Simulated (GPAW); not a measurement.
**Cu$_{2}$Se: density, localisation and related maps**

```
Se Cu
1.0
     5.84000    0.00000    0.00000
     0.00000    0.00000   -5.84000
     0.00000    5.84000    0.00000
Se Cu
4 8
Direct
  0.50000 0.50000 0.00000
  0.00000 0.50000 0.50000
  0.00000 0.00000 0.00000
  0.50000 0.00000 0.50000
  0.00000 0.50000 0.00000
  0.50000 0.50000 0.50000
  0.50000 0.00000 0.00000
  0.00000 0.00000 0.50000
  0.75000 0.75000 0.25000
  0.25000 0.75000 0.75000
  0.25000 0.25000 0.25000
  0.75000 0.25000 0.75000
```

Space group F-43m; computed pressure about −6 GPa in this cell.

Method: GPAW 26.7.0, Kohn-Sham DFT of a periodic cell, WC, PAW data sets made by gpaw-setup for the functional.

In a PAW calculation such maps are meaningful between the atoms, not at the nuclei.

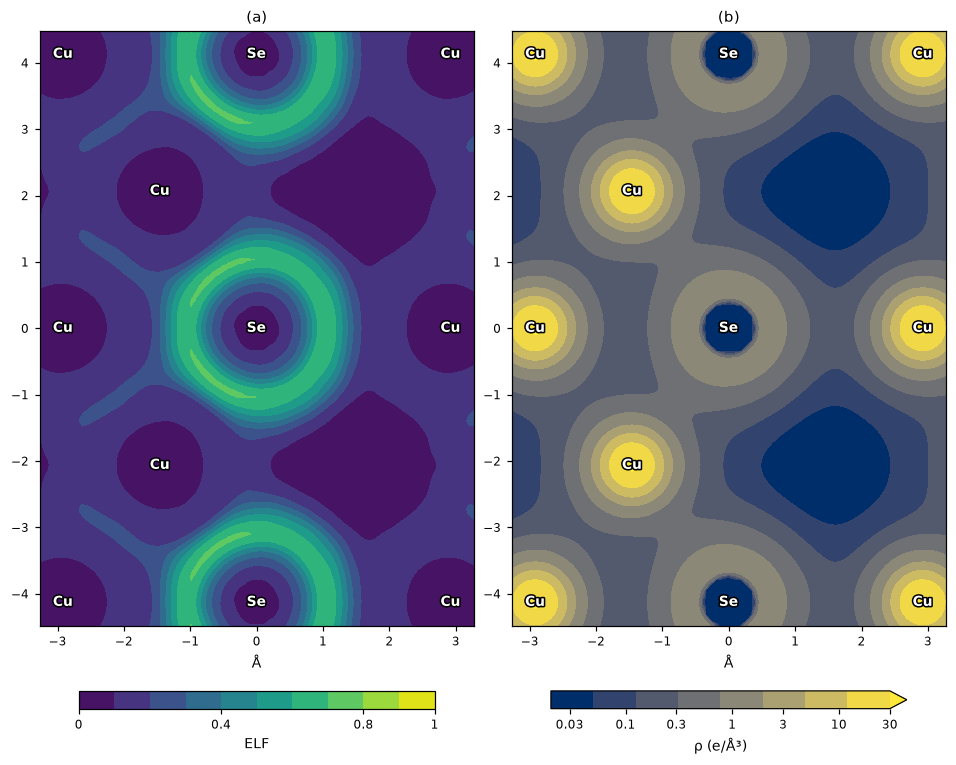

Figure 1. (a) ELF; (b) valence pseudo-density on the (011) plane of the conventional cell.

### Interpret the plot.

- The plane passes through Se and Cu nuclei.
- Cu–Se (2.53 Å): ρ is about 0.38 e/Å³ halfway; the ELF is about 0.45 at the midpoint.
- Cu–Se (2.92 Å): the density is about 0.2 e/Å³ at the midpoint; the ELF is about 0.30 at the midpoint and 0.10 at its lowest between the atoms.
- Between the atoms the lowest density in this plane is 0.02 e/Å³.

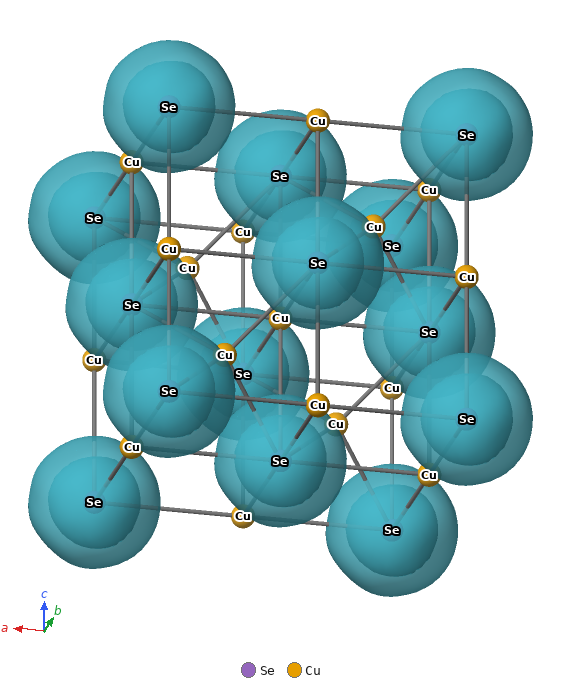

Figure 2. Isosurface of the ELF at 0.55 (cyan), seen at an oblique angle. Core shells and regions of very low density are left out. Sticks mark near contacts.

### Identify the bonds, lone pairs and shells in this picture.

At this value the surface marks out four regions wrapped around Se (the valence shell of each), counted in one cell of 12 atoms. Any copies at cell faces, edges or corners count once.

Cost: the GPAW run behind this (3 atoms in its input) took 14 s (wall time) on one thread of AMD EPYC 7B13 (Zen 3). The host was shared, so the time is rough.
